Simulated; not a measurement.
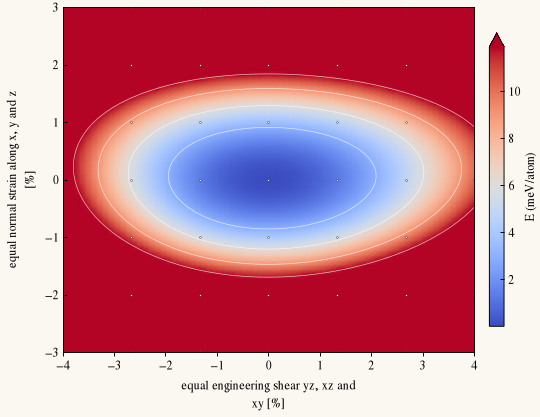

Cu₂O (Pn-3m, No. 224; 6 atoms in the cell). 
- The energy is mapped over two homogeneous strains (x, y and z along the cube axes).
- First axis: equal engineering shear yz, xz and xy. Second axis: equal normal strain along x, y and z.
- Nothing is relaxed (fractional coordinates fixed).
- The scan uses a 7 × 7 grid.
- Points are written as (first, second).
- Energies are in meV/atom, from the lowest grid point.
- All numbers below come from DFT PBE+U, scalar-relativistic, plane waves, PAW. Settings: cutoff 520 eV, k-mesh 6×6×6, gaussian smearing 0.05 eV, U_eff Cu 4 eV, no spin polarisation.

The picture shows a smooth colour map with a few white contour lines, dots at the grid points, one colour for all values above the top of the scale. Between grid points the surface is interpolated.

Question: Where is the minimum, and how stiff is the crystal against these two strains (in GPa)?

Answer: The interpolated minimum is at 0.0 % and 0.0 %. Divided by the cell volume of 81.3 Å³, the second derivatives of the energy there are about 174 GPa along the first strain and 910 GPa along the second, with a cross term of about 0 GPa (clamped ions). Round the minimum the two coordinates are nearly uncoupled.

PAW datasets: the set soft_1.

The run behind this (6 atoms in its input) took 13 min of wall time on 2 threads of Arm Neoverse N1. Command: `dft run input.yaml --threads 2 --pin off --max-ram 4096MiB --backend cpu --events-out ev --progress --plain --runs-dir out`. The host was shared, so the time is rough. The program was a development build.
